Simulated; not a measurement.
Consider AgI.

Space group P4/nmm. Spin-orbit coupling, left out here, splits and shifts the levels of such heavy elements, by tenths of an eV up to several eV.

```cif
data_structure
_symmetry_space_group_name_H-M 'P 1'
_symmetry_Int_Tables_number 1
_cell_length_a 4.5800
_cell_length_b 4.5800
_cell_length_c 6.0000
_cell_angle_alpha 90.000
_cell_angle_beta 90.000
_cell_angle_gamma 90.000
_cell_volume 125.86
loop_
_atom_site_label
_atom_site_type_symbol
_atom_site_fract_x
_atom_site_fract_y
_atom_site_fract_z
_atom_site_occupancy
Ag1 Ag 0.00000 0.00000 0.00000 1
Ag2 Ag 0.50000 0.50000 0.00000 1
I1 I 0.50000 0.00000 0.30000 1
I2 I 0.00000 0.50000 0.70000 1
```

All numbers below come from an electronic-structure code, DFT PBE, scalar-relativistic, plane waves, PAW.

Which states lie at the band edges, or at the Fermi level if it is a metal?

Answer. It is gapped, with a Kohn–Sham gap of 1.3 eV at the computed k-points. The top of the valence band: I 5p (75 %) and Ag 4d (25 %) by Löwdin projection on a minimal orbital set; in space I about 70 % and Ag about 30 %. The bottom of the conduction band: Ag 5s (60 %), I 5p (30 %) and I 5s (10 %) by Löwdin projection on a minimal orbital set; in space I about 60 % and Ag about 40 %. The two measures disagree here: the projection uses a minimal set of atomic orbitals, while the spatial cells share out diffuse density by volume.

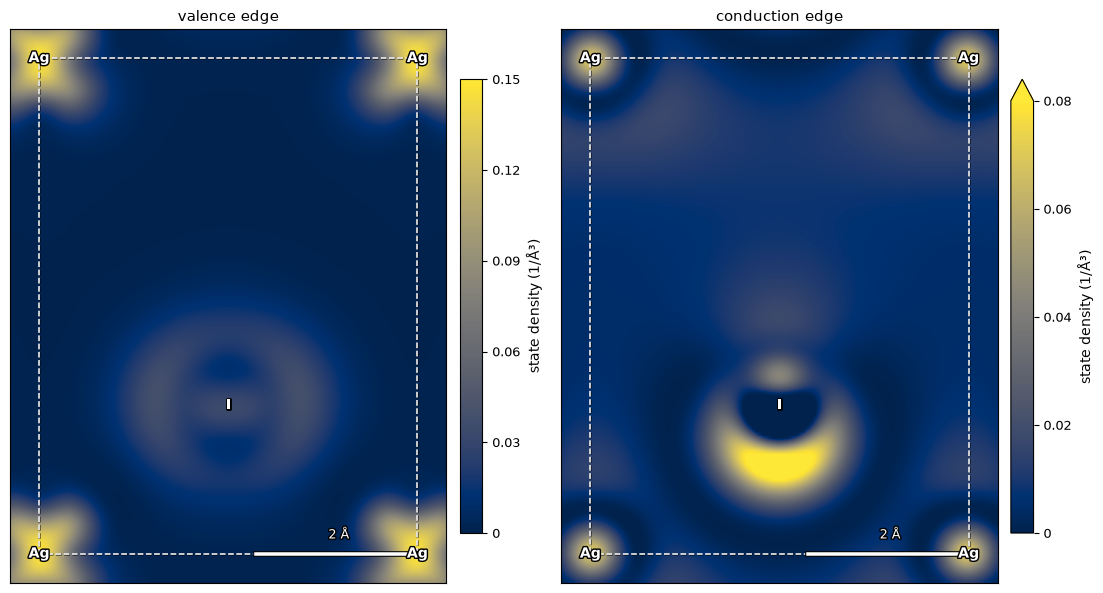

Computed densities of these states (windows −0.6 to 0.0 eV and +1.3 to +1.9 eV about the valence-band maximum) on the (100) plane of the conventional cell.

The plotted fields are those of the smooth pseudo-waves, so they aren't physical inside the PAW spheres.

Cost: of two timed runs behind this (inputs of 4 atoms), the shorter needed 9.8 s of wall time and the longer 32 s, on one thread of Intel Xeon Platinum 8375C (Ice Lake). Launch command: `dft run input.yaml --threads 1 --pin off --max-ram 2560MiB --backend cpu --events-out ev --progress --plain --runs-dir out`. The hosts were shared, so the times are rough. The program was a development build.
